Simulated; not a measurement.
Given this structure:

```yaml
crystal:
  lattice:
    - [2.74168, 0.00000, 0.00000]
    - [0.00000, 2.87324, 0.00000]
    - [0.00000, 0.00000, 7.66291]
  atoms:
    - { symbol: Al, position: [0.00000, 0.00000, 0.50000] }
    - { symbol: Al, position: [0.50000, 0.50000, 0.22434] }
    - { symbol: Al, position: [0.50000, 0.50000, 0.77566] }
    - { symbol: Cu, position: [0.00000, 0.00000, 0.00000] }
```

Before looking at a picture, describe the arrangement of atoms.

Answer. Chemical formula Al₃Cu. The lattice is primitive orthorhombic and the space group Pmmm (No. 47). It has 4 atoms to the cell (3 Al, 1 Cu).

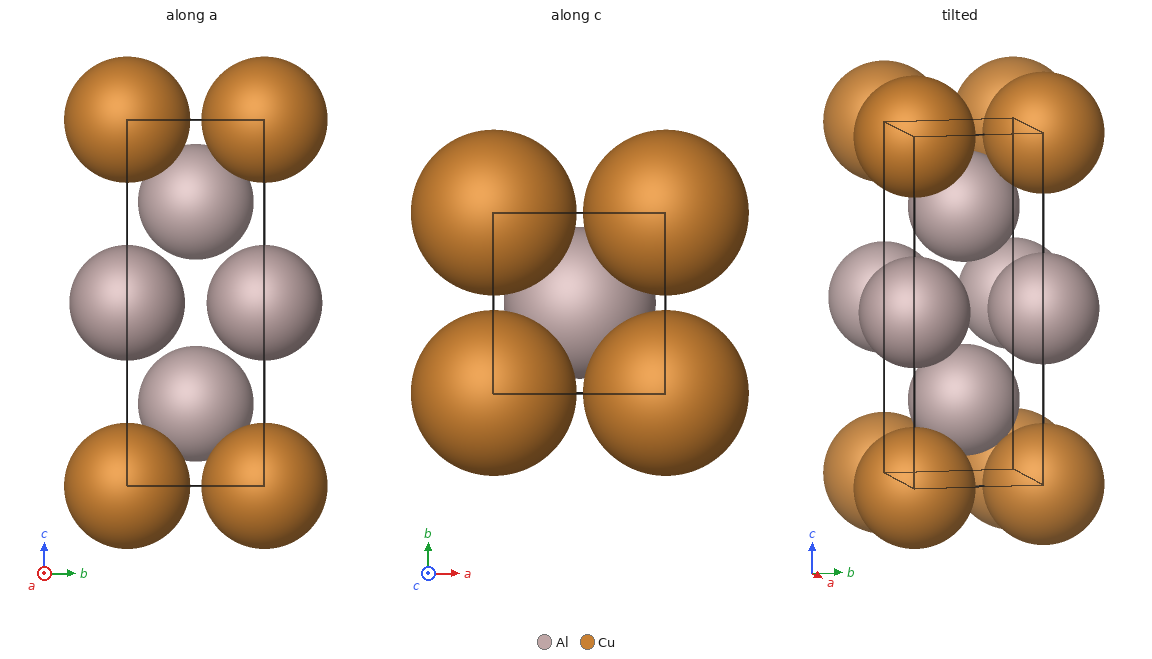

We look at a space-filling model of the crystal along the a axis, along the c axis and slightly off an axis. The conventional unit cell is outlined; an atom on or near a face, edge or corner is repeated at each equivalent position. Colours: aluminium light grey, copper orange.

Starting structure: a structure listed in the Materials Project. Cell shown after relaxation with DFT PBE, scalar-relativistic, plane waves, PAW.

Timing: the PBE cell relaxation behind this (8 atoms in its input) took 3.5 min on one thread of Arm Neoverse V2, with a peak memory of 0.49 GiB. The command was `dft run input.yaml --threads 1 --pin off --max-ram 2560MiB --backend cpu --events-out ev --progress --plain --runs-dir out`. The host was shared with other jobs. The program was a development build.
